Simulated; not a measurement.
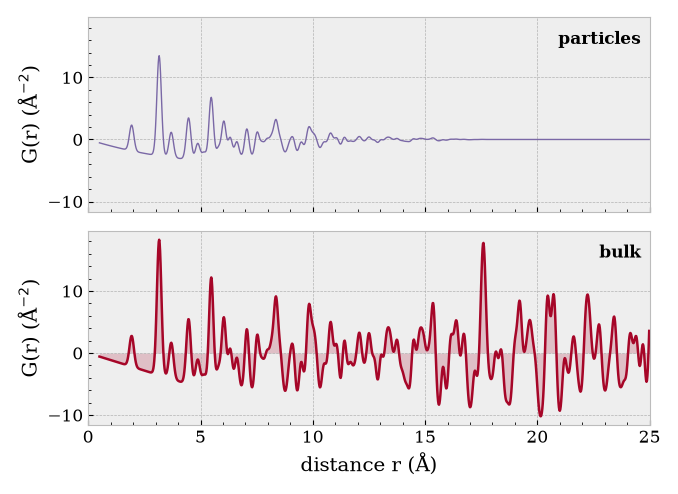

Simulated X-ray pair distribution function, G(r) = R(r)/r − 4πρ₀r, summed over the atomic distances of the structure with each pair weighted by the product of the atomic numbers (X-ray weights at Q = 0); every distance is a Gaussian of σ = 0.10 Å, for spherical particles of GaN with the bulk structure: the bulk G(r) is multiplied by the envelope of a sphere of diameter D, 1 − 3r/2D + r³/2D³, with no surface relaxation. The number density is 0.0897 atoms per Å³. It is based on coordinates from a relaxation at fixed volume with DFT PBEsol, scalar-relativistic, plane waves, PAW.

> Estimate the particle diameter.

About 18 Å (1.8 nm): the signal is half of the bulk amplitude at r ≈ 6.2 Å and vanishes at r = D, fading from view somewhat earlier.

> Roughly how many atoms does one particle hold?

About 270 (number density 0.0897 Å⁻³ times πD³/6).

Time and hardware: the PBEsol fixed-volume relaxation behind this (4 atoms in its input) needed 6.8 s (wall time) on 4 threads (processor not recorded). The program was a development build.
